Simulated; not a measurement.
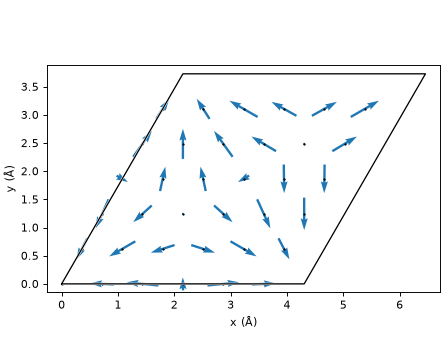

GaSb (P6_3mc, No. 186; 8 atoms in the cell). 
- Gamma surface: rigid slide across a plane, one fault a cell; the plane is (0 0 1) of the conventional cell, and the faces at the cut hold Ga and Sb.
- Places are given modulo a cell vector. The map is drawn in real space over the plane of the slide.
- Nothing is relaxed (rigid halves, spacing across the cut fixed).
- Grid: 6 × 6 points; 10 points were computed and 26 follow by symmetry.
- Theory: DFT PBEsol, scalar-relativistic, plane waves, PAW. Settings: cutoff 420 eV, k-mesh 10×10×3 in the order of the run's cell vectors, gaussian smearing 0.15 eV, no spin polarisation.

The picture shows dots at the grid points, arrows along the force (downhill), their lengths compressed, the outline of one cell of the plane.

**The arrows alone are given. Where is the energy lowest?**

The arrows converge at (0/6, 0/6) of the cell vectors (read from the interpolated surface).

The energy map of the same scan:

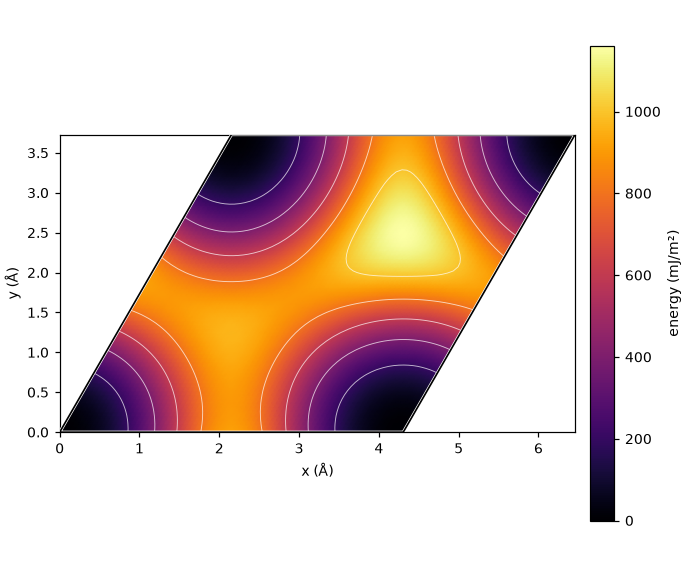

Energies are in mJ/m², from the lowest grid point; between grid points the surface is interpolated.

PAW datasets: the set soft_1.

Run time: the run behind this (8 atoms in its input) needed 15 min (wall time) on 4 threads of Arm Neoverse N1. The command was `dft run input.yaml --threads 4 --pin off --max-ram 8192MiB --backend cpu --events-out ev --progress --plain --runs-dir out`. The host was shared, and the program was a development build.
